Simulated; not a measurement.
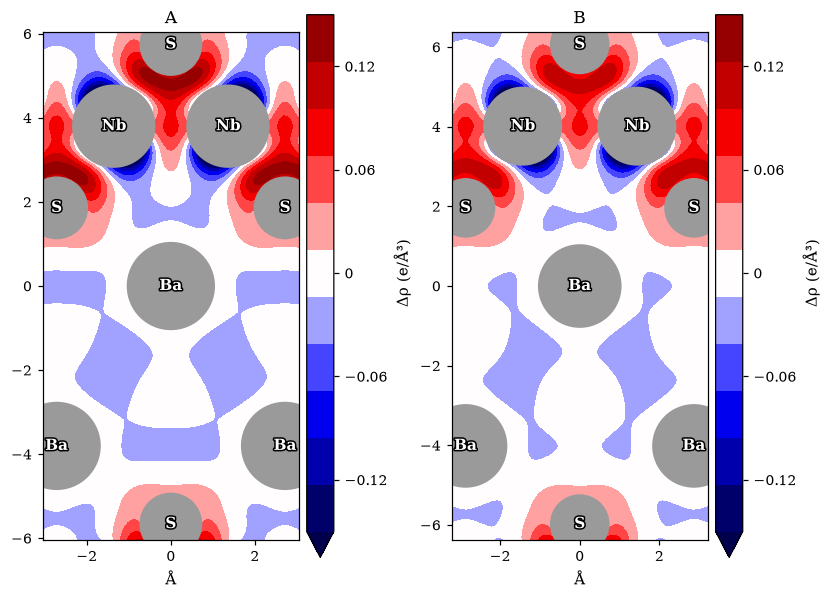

BaNbS3: deformation density on the (110) plane of the conventional cell at two volumes, with the same fractional coordinates and one colour scale. Grey discs cover the cores.

Space group P6_3/mmc. The cell comes from a database of computed structures, not from a measurement.

These are results of DFT PBE, scalar-relativistic, plane waves, PAW, not measurements.

> Which panel is the larger cell, by how much, and what changes?

B is the larger cell: A has 85 % of the volume of B.
From B to A, Ba–S goes from 3.48 to 3.29 Å, and Δρ at its midpoint from −0.005 to −0.001 e/Å³.
The pressure is −1 GPa in B and 17 GPa in A.
Bader charges in B: Ba +1.53, Nb +1.72 and S −1.08 e; in A: Ba +1.46, Nb +1.70 and S −1.05 e.
The rearranged charge is 0.24 e an atom in B and 0.22 e in A.
The scaled cell isn't relaxed: forces reach 2.2 eV/Å.

Run times: 85 s (base cell) and 83 s (scaled cell), on 2 threads of Arm Neoverse N1 (shared host).
